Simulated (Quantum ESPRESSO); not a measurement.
## Cr: projected density-of-states run (part 1 of 3)

The run: projected density-of-states run of Cr (Cmcm, 2 atoms in the cell). Method and program: Kohn-Sham DFT of a periodic cell, PBEsol, DFT+U, GBRV 1.5 PBEsol, spin-polarised (Quantum ESPRESSO 7.5).

The structure derives from a Materials Project entry.

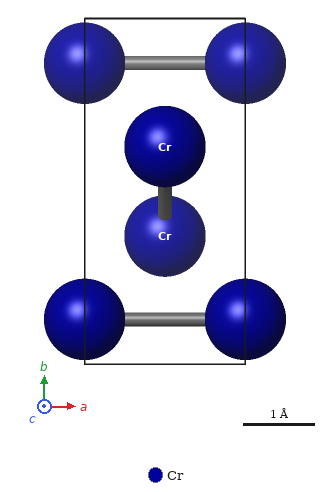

Fig. 1: The structure as given in the input (ball-and-stick view of the cell 2 times as large as that of the calculation, set on its symmetry axes, along the c axis). An atom can appear more than once, as a periodic image. Near neighbours in the periodic cell (some may lie outside the picture): Cr has 4 Cr at 2.29 to 2.40 Å.

**Input**
```
&CONTROL
  calculation = 'scf'
  prefix = 'pwscf'
  outdir = './tmp'
  pseudo_dir = './pseudo'
  tprnfor = .true.
  tstress = .true.
  disk_io = 'low'
/
&SYSTEM
  ibrav = 0
  celldm(1) = 8
  nat = 2
  ntyp = 2
  ecutwfc = 45
  ecutrho = 360
  nbnd = 24
  occupations = 'smearing'
  smearing = 'fd'
  degauss = 0.00367493
  nspin = 2
  starting_magnetization(1) = 0.2143
  starting_magnetization(2) = -0.2143
/
&ELECTRONS
  conv_thr = 4d-10
  electron_maxstep = 120
  mixing_beta = 0.3
/
ATOMIC_SPECIES
Cr1   51.9961 cr_pbesol_v1.5.uspp.F.UPF
Cr2   51.9961 cr_pbesol_v1.5.uspp.F.UPF
CELL_PARAMETERS alat
  0.2709514131955  -0.5827502274215   0.0000000000000
  0.2709514131955   0.5827502274215   0.0000000000000
  0.0000000000000   0.0000000000000   0.9600542729969
ATOMIC_POSITIONS crystal
Cr1    0.8705325800    0.1294674200    0.7500000000
Cr2    0.1294674200    0.8705325800    0.2500000000
K_POINTS automatic
6 6 3 0 0 0
HUBBARD {ortho-atomic}
U Cr1-3d 8.0
U Cr2-3d 8.0
```

**File nscf.in**
```
&CONTROL
  calculation = 'nscf'
  prefix = 'pwscf'
  outdir = './tmp'
  pseudo_dir = './pseudo'
  disk_io = 'low'
/
&SYSTEM
  ibrav = 0
  celldm(1) = 8
  nat = 2
  ntyp = 2
  ecutwfc = 45
  ecutrho = 360
  nbnd = 24
  occupations = 'tetrahedra_opt'
  nspin = 2
  starting_magnetization(1) = 0.2143
  starting_magnetization(2) = -0.2143
/
&ELECTRONS
  conv_thr = 1d-08
  electron_maxstep = 120
  mixing_beta = 0.3
  startingwfc = 'random'
/
ATOMIC_SPECIES
Cr1   51.9961 cr_pbesol_v1.5.uspp.F.UPF
Cr2   51.9961 cr_pbesol_v1.5.uspp.F.UPF
CELL_PARAMETERS alat
  0.2709514131955  -0.5827502274215   0.0000000000000
  0.2709514131955   0.5827502274215   0.0000000000000
  0.0000000000000   0.0000000000000   0.9600542729969
ATOMIC_POSITIONS crystal
Cr1    0.8705325800    0.1294674200    0.7500000000
Cr2    0.1294674200    0.8705325800    0.2500000000
K_POINTS automatic
9 9 5 0 0 0
HUBBARD {ortho-atomic}
U Cr1-3d 8.0
U Cr2-3d 8.0
```

**File projwfc.in**
```
&PROJWFC
  prefix = 'pwscf'
  outdir = './tmp'
  filpdos = 'p'
  Emin = 6
  Emax = 31
  DeltaE = 0.05
/
```

Machine: 2 threads of Intel Xeon @ 2.50GHz (Skylake/Cascade Lake), 189 GiB of memory available, shared host.

Launched with:
```bash
OMP_NUM_THREADS=1 mpirun -n 2 pw.x -nk 2 -in pw.in > pw.out
OMP_NUM_THREADS=1 mpirun -n 2 pw.x -nk 2 -in nscf.in > nscf.out
OMP_NUM_THREADS=1 mpirun -n 1 projwfc.x -in projwfc.in > projwfc.out
```

**Log**
```
This program is part of the open-source Quantum ESPRESSO suite
     for quantum simulation of materials; please cite
         "P. Giannozzi et al., J. Phys.:Condens. Matter 21 395502 (2009);
         "P. Giannozzi et al., J. Phys.:Condens. Matter 29 465901 (2017);
         "P. Giannozzi et al., J. Chem. Phys. 152 154105 (2020);
          URL
     in publications or presentations arising from this work. More details at

     Message from routine setup:
     using ibrav=0 with symmetry is DISCOURAGED, use correct ibrav instead

     K-points division:     npool     =       2
     Subspace diagonalization in iterative solution of the eigenvalue problem:
     a serial algorithm will be used

     G-vector sticks info
     --------------------
     sticks:   dense  smooth     PW     G-vecs:    dense   smooth      PW
     Sum         585     287    109                17947     6303    1445

     Using Slab Decomposition

     bravais-lattice index     =            0
     lattice parameter (alat)  =       8.0000  a.u.
     unit-cell volume          =     155.2278 (a.u.)^3
     number of atoms/cell      =            2
     number of atomic types    =            2
     number of electrons       =        28.00
     number of Kohn-Sham states=           24
     kinetic-energy cutoff     =      45.0000  Ry
     charge density cutoff     =     360.0000  Ry
     scf convergence threshold =      4.0E-10
     mixing beta               =       0.3000
     number of iterations used =            8  plain     mixing
     Exchange-correlation= SLA  PW   PSX  PSC
                           (   1   4  10   8   0   0   0)
     Hubbard projectors: ortho-atomic
     Hubbard parameters of DFT+U (Dudarev formulation) in eV:
     U(Cr1-3d) =  8.0000
     U(Cr2-3d) =  8.0000

     Internal variables: lda_plus_u =T, lda_plus_u_kind = 0

     Internal variables: orbital_resolved =F, hub_pot_fix =F, apply_U = F

     celldm(1)=   8.000000  celldm(2)=   0.000000  celldm(3)=   0.000000
     celldm(4)=   0.000000  celldm(5)=   0.000000  celldm(6)=   0.000000

     crystal axes: (cart. coord. in units of alat)
               a(1) = (   0.270951  -0.582750   0.000000 )
               a(2) = (   0.270951   0.582750   0.000000 )
               a(3) = (   0.000000   0.000000   0.960054 )

     reciprocal axes: (cart. coord. in units 2 pi/alat)
               b(1) = (  1.845349 -0.858001  0.000000 )
               b(2) = (  1.845349  0.858001 -0.000000 )
               b(3) = ( -0.000000  0.000000  1.041608 )

     PseudoPot. # 1 for Cr read from file:
     cr_pbesol_v1.5.uspp.F.UPF
     Pseudo is Ultrasoft + core correction, Zval = 14.0
     Generated by new atomic code, or converted to UPF format
     Using radial grid of  857 points,  6 beta functions with:
                l(1) =   0
                l(2) =   0
                l(3) =   1
                l(4) =   1
                l(5) =   2
                l(6) =   2
     Q(r) pseudized with  8 coefficients,  rinner =    0.950   0.950   0.950
                                                       0.950   0.950

     PseudoPot. # 2 for Cr read from file:
     cr_pbesol_v1.5.uspp.F.UPF
     Pseudo is Ultrasoft + core correction, Zval = 14.0
     Generated by new atomic code, or converted to UPF format
     Using radial grid of  857 points,  6 beta functions with:
                l(1) =   0
                l(2) =   0
                l(3) =   1
                l(4) =   1
                l(5) =   2
                l(6) =   2
     Q(r) pseudized with  8 coefficients,  rinner =    0.950   0.950   0.950
                                                       0.950   0.950

     atomic species   valence    mass     pseudopotential
     Cr1              14.00    51.99610     Cr( 1.00)
     Cr2              14.00    51.99610     Cr( 1.00)

     Starting magnetic structure
     atomic species   magnetization
     Cr1             0.214
     Cr2            -0.214

      4 Sym. Ops. (no inversion) found ( 2 have fractional translation)

   Cartesian axes

     site n.     atom                  positions (alat units)
         1        Cr1    tau(   1) = (   0.2709514  -0.4318559   0.7200407  )
         2        Cr2    tau(   2) = (   0.2709514   0.4318559   0.2400136  )

     number of k points=    26  Fermi-Dirac smearing, width (Ry)=  0.0037
                       cart. coord. in units 2pi/alat
        k(    1) = (   0.0000000   0.0000000   0.0000000), wk =   0.0092593
        k(    2) = (   0.0000000   0.0000000   0.3472026), wk =   0.0185185
        k(    3) = (   0.3075582   0.1430001   0.0000000), wk =   0.0370370
        k(    4) = (   0.3075582   0.1430001   0.3472026), wk =   0.0740741
        k(    5) = (   0.6151164   0.2860002   0.0000000), wk =   0.0370370
        k(    6) = (   0.6151164   0.2860002   0.3472026), wk =   0.0740741
        k(    7) = (  -0.9226746  -0.4290003   0.0000000), wk =   0.0185185
        k(    8) = (  -0.9226746  -0.4290003   0.3472026), wk =   0.0370370
        k(    9) = (   0.6151164  -0.0000000   0.0000000), wk =   0.0185185
        k(   10) = (   0.6151164  -0.0000000   0.3472026), wk =   0.0370370
        k(   11) = (   0.9226746   0.1430001   0.0000000), wk =   0.0370370
        k(   12) = (   0.9226746   0.1430001   0.3472026), wk =   0.0740741
        k(   13) = (  -0.6151164  -0.5720003   0.0000000), wk =   0.0370370
        k(   14) = (  -0.6151164  -0.5720003   0.3472026), wk =   0.0740741
        k(   15) = (  -0.3075582  -0.4290003   0.0000000), wk =   0.0370370
        k(   16) = (  -0.3075582  -0.4290003   0.3472026), wk =   0.0740741
        k(   17) = (   0.0000000  -0.2860002   0.0000000), wk =   0.0185185
        k(   18) = (   0.0000000  -0.2860002   0.3472026), wk =   0.0370370
        k(   19) = (   1.2302329  -0.0000000   0.0000000), wk =   0.0185185
        k(   20) = (   1.2302329  -0.0000000   0.3472026), wk =   0.0370370
        k(   21) = (  -0.3075582  -0.7150004   0.0000000), wk =   0.0370370
        k(   22) = (  -0.3075582  -0.7150004   0.3472026), wk =   0.0740741
        k(   23) = (  -0.0000000  -0.5720003   0.0000000), wk =   0.0185185
        k(   24) = (  -0.0000000  -0.5720003   0.3472026), wk =   0.0370370
        k(   25) = (  -1.8453493   0.0000000   0.0000000), wk =   0.0092593
        k(   26) = (  -1.8453493   0.0000000   0.3472026), wk =   0.0185185

     Dense  grid:    17947 G-vectors     FFT dimensions: (  32,  32,  48)

     Smooth grid:     6303 G-vectors     FFT dimensions: (  24,  24,  36)

     Check: negative core charge=   -0.000013
     Generating pointlists ...
     new r_m :   0.2235 (alat units)  1.7883 (a.u.) for type    1
     new r_m :   0.2235 (alat units)  1.7883 (a.u.) for type    2

     Initial potential from superposition of free atoms

     starting charge      26.0000, renormalised to      28.0000

     negative rho (up, down):  8.196E-04 8.196E-04

     STARTING HUBBARD OCCUPATIONS:

     =================== HUBBARD OCCUPATIONS ===================
     ------------------------ ATOM    1 ------------------------
     Tr[ns(  1)] (up, down, total) =   3.40000  0.00000  3.40000
     Atomic magnetic moment for atom   1 =   3.40000
     SPIN  1
     eigenvalues:
       0.680  0.680  0.680  0.680  0.680
     eigenvectors (columns):
       1.000  0.000  0.000  0.000  0.000
       0.000  1.000  0.000  0.000  0.000
       0.000  0.000  1.000  0.000  0.000
       0.000  0.000  0.000  1.000  0.000
       0.000  0.000  0.000  0.000  1.000
     occupation matrix ns (before diag.):
       0.680  0.000  0.000  0.000  0.000
       0.000  0.680  0.000  0.000  0.000
       0.000  0.000  0.680  0.000  0.000
       0.000  0.000  0.000  0.680  0.000
       0.000  0.000  0.000  0.000  0.680
     SPIN  2
     eigenvalues:
       0.000  0.000  0.000  0.000  0.000
     eigenvectors (columns):
       1.000  0.000  0.000  0.000  0.000
       0.000  1.000  0.000  0.000  0.000
       0.000  0.000  1.000  0.000  0.000
       0.000  0.000  0.000  1.000  0.000
       0.000  0.000  0.000  0.000  1.000
     occupation matrix ns (before diag.):
       0.000  0.000  0.000  0.000  0.000
       0.000  0.000  0.000  0.000  0.000
       0.000  0.000  0.000  0.000  0.000
       0.000  0.000  0.000  0.000  0.000
       0.000  0.000  0.000  0.000  0.000
     ------------------------ ATOM    2 ------------------------
     Tr[ns(  2)] (up, down, total) =   0.00000  3.40000  3.40000
     Atomic magnetic moment for atom   2 =  -3.40000
     SPIN  1
     eigenvalues:
       0.000  0.000  0.000  0.000  0.000
     eigenvectors (columns):
       1.000  0.000  0.000  0.000  0.000
       0.000  1.000  0.000  0.000  0.000
       0.000  0.000  1.000  0.000  0.000
       0.000  0.000  0.000  1.000  0.000
       0.000  0.000  0.000  0.000  1.000
     occupation matrix ns (before diag.):
       0.000  0.000  0.000  0.000  0.000
       0.000  0.000  0.000  0.000  0.000
       0.000  0.000  0.000  0.000  0.000
       0.000  0.000  0.000  0.000  0.000
       0.000  0.000  0.000  0.000  0.000
     SPIN  2
     eigenvalues:
       0.680  0.680  0.680  0.680  0.680
     eigenvectors (columns):
       1.000  0.000  0.000  0.000  0.000
       0.000  1.000  0.000  0.000  0.000
       0.000  0.000  1.000  0.000  0.000
       0.000  0.000  0.000  1.000  0.000
       0.000  0.000  0.000  0.000  1.000
     occupation matrix ns (before diag.):
       0.680  0.000  0.000  0.000  0.000
       0.000  0.680  0.000  0.000  0.000
       0.000  0.000  0.680  0.000  0.000
       0.000  0.000  0.000  0.680  0.000
       0.000  0.000  0.000  0.000  0.680

     Number of occupied Hubbard levels =    6.8000

     Atomic wfc used for Hubbard projectors are orthogonalized

     Starting wfcs are   20 randomized atomic wfcs +    4 random wfcs

     Self-consistent Calculation

     iteration #  1     ecut=    45.00 Ry     beta= 0.30
     Davidson diagonalization with overlap
     ethr =  1.00E-02,  avg # of iterations =  5.5

     =================== HUBBARD OCCUPATIONS ===================
     ------------------------ ATOM    1 ------------------------
     Tr[ns(  1)] (up, down, total) =   3.54040  0.51941  4.05981
     Atomic magnetic moment for atom   1 =   3.02099
     SPIN  1
     eigenvalues:
       0.654  0.665  0.670  0.744  0.807
     eigenvectors (columns):
       0.673 -0.000  0.000 -0.740 -0.000
      -0.000 -1.000 -0.000  0.000  0.000
      -0.000 -0.000 -0.000  0.000 -1.000
       0.740 -0.000 -0.000  0.673  0.000
       0.000  0.000 -1.000 -0.000  0.000
     occupation matrix ns (before diag.):
       0.703 -0.000  0.000 -0.045  0.000
      -0.000  0.665 -0.000  0.000  0.000
       0.000 -0.000  0.807 -0.000 -0.000
      -0.045  0.000 -0.000  0.695 -0.000
       0.000  0.000 -0.000 -0.000  0.670
     SPIN  2
     eigenvalues:
       0.056  0.095  0.106  0.127  0.135
     eigenvectors (columns):
      -0.343  0.939  0.000  0.000  0.000
      -0.000  0.000 -1.000  0.000 -0.000
       0.000 -0.000 -0.000  0.000  1.000
       0.939  0.343 -0.000 -0.000 -0.000
       0.000 -0.000  0.000  1.000 -0.000
     occupation matrix ns (before diag.):
       0.090 -0.000  0.000  0.013  0.000
      -0.000  0.106 -0.000  0.000  0.000
       0.000 -0.000  0.135 -0.000 -0.000
       0.013  0.000 -0.000  0.060 -0.000
       0.000  0.000 -0.000 -0.000  0.127
     ------------------------ ATOM    2 ------------------------
     Tr[ns(  2)] (up, down, total) =   0.51939  3.54029  4.05968
     Atomic magnetic moment for atom   2 =  -3.02089
     SPIN  1
     eigenvalues:
       0.056  0.095  0.106  0.127  0.135
     eigenvectors (columns):
      -0.343  0.939  0.000  0.000  0.000
      -0.000  0.000 -1.000  0.000 -0.000
       0.000 -0.000 -0.000  0.000  1.000
       0.939  0.343 -0.000 -0.000 -0.000
       0.000 -0.000  0.000  1.000 -0.000
     occupation matrix ns (before diag.):
       0.090 -0.000  0.000  0.013  0.000
      -0.000  0.106 -0.000  0.000  0.000
       0.000 -0.000  0.135 -0.000 -0.000
       0.013  0.000 -0.000  0.060 -0.000
       0.000  0.000 -0.000 -0.000  0.127
     SPIN  2
     eigenvalues:
       0.654  0.665  0.670  0.744  0.807
     eigenvectors (columns):
       0.673 -0.000  0.000 -0.740 -0.000
      -0.000 -1.000 -0.000  0.000  0.000
      -0.000 -0.000 -0.000  0.000 -1.000
       0.740 -0.000 -0.000  0.673  0.000
       0.000  0.000 -1.000 -0.000  0.000
     occupation matrix ns (before diag.):
       0.703 -0.000  0.000 -0.045  0.000
      -0.000  0.665 -0.000  0.000  0.000
       0.000 -0.000  0.807 -0.000 -0.000
      -0.045  0.000 -0.000  0.695 -0.000
       0.000  0.000 -0.000 -0.000  0.670

     Number of occupied Hubbard levels =    8.1195

     negative rho (up, down):  1.326E-03 1.326E-03

     total energy              =    -349.34980277 Ry
     estimated scf accuracy    <       2.91220741 Ry

     total magnetization       =    -0.00 Bohr mag/cell
     absolute magnetization    =     5.79 Bohr mag/cell

     iteration #  2     ecut=    45.00 Ry     beta= 0.30
     Davidson diagonalization with overlap
     ethr =  1.00E-02,  avg # of iterations =  2.0

     negative rho (up, down):  1.999E-03 2.000E-03

     total energy              =    -349.80894629 Ry
     estimated scf accuracy    <       0.15273236 Ry

     total magnetization       =     0.00 Bohr mag/cell
     absolute magnetization    =     7.60 Bohr mag/cell
```

Timing: the Quantum ESPRESSO run behind this (2 atoms in its input) needed 75 s of wall time on 2 MPI ranks of Intel Xeon at 2.5 GHz (Skylake/Cascade Lake). The machine was shared with other jobs, which can slow a run.
